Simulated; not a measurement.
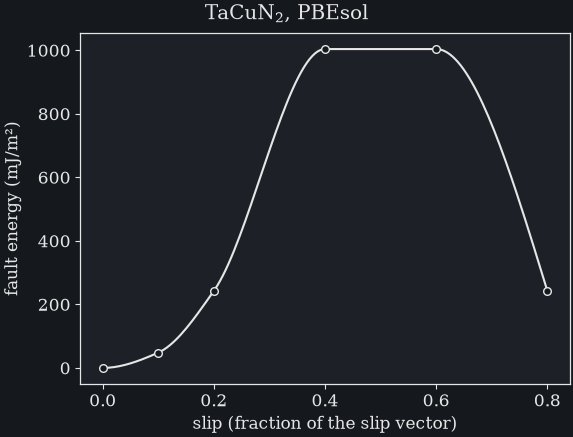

Plotted: fault energy against slip for TaCuN₂, space group R-3m (No. 166).

The given structure:
```
CELL_PARAMETERS angstrom
-1.56077 -2.70334 0.00000
1.56077 -2.70334 0.00000
0.00000 0.00000 17.34253
ATOMIC_POSITIONS crystal
Ta 0.00000 0.00000 0.44720
Ta 0.33333 0.33333 0.78053
Ta 0.66667 0.66667 0.11387
Cu 0.66667 0.66667 0.61387
Cu 0.00000 0.00000 0.94720
Cu 0.33333 0.33333 0.28053
N 0.00000 0.00000 0.05277
N 0.33333 0.33333 0.38610
N 0.66667 0.66667 0.71943
N 0.00000 0.00000 0.84163
N 0.33333 0.33333 0.17497
N 0.66667 0.66667 0.50830
```

Computed with an electronic-structure code: rigid slide of a crystal across a plane by tilting cell vector c, one fault a cell, unrelaxed, by plane-wave density functional theory with PAW datasets, free energies less that of the undisturbed cell; scalar-relativistic. Level: PBEsol, no spin polarisation.

| setting | value |
| --- | --- |
| wave cutoff | 420 eV |
| k mesh | 12×12×2 |
| occupations | Gaussian |
| smearing width | 0.03 eV |
| k shift | (0, 0, 0) (mesh steps) |
| start | relaxed |
| height of the cut | 0 (fraction of cell vector c) |
| slip vector | (1, 0) (multiples of cell vectors a and b) |

The points at slip 0.6 and 0.8 follow from computed ones by symmetry.

From this curve and the settings, what does the calculation give for the shear traction and gap on the k mesh at the same points?

The shear traction goes from 0.00 GPa at slip 0.0 to −9.23 GPa at 0.8, not monotonically, with a high of 10.41 GPa at 0.4 and a low of −10.41 GPa at 0.6. The gap on the k mesh stays open and runs from 0.374 eV at slip 0.0 to 0.438 eV at 0.8, with its largest value, 0.483 eV, at 0.4.

| slip (fraction of the slip vector) | shear traction (GPa) | gap on the k mesh (eV) |
| --- | --- | --- |
| 0.0 | 0.00 | 0.374 |
| 0.1 | 3.45 | 0.385 |
| 0.2 | 9.23 | 0.438 |
| 0.4 | 10.41 | 0.483 |
| 0.6 | −10.41 | 0.483 |
| 0.8 | −9.23 | 0.438 |

Time and hardware: 4 of the runs behind this (PBEsol single point; inputs of 12 atoms) took 18 s to 2 min of wall time each, on 2 threads of Arm Neoverse V1. Launch command: `dft run input.yaml --threads 2 --pin off --max-ram 5120MiB --backend cpu --events-out ev --progress --plain --runs-dir out`. The hosts were shared, so the times are rough. The program was a development build.
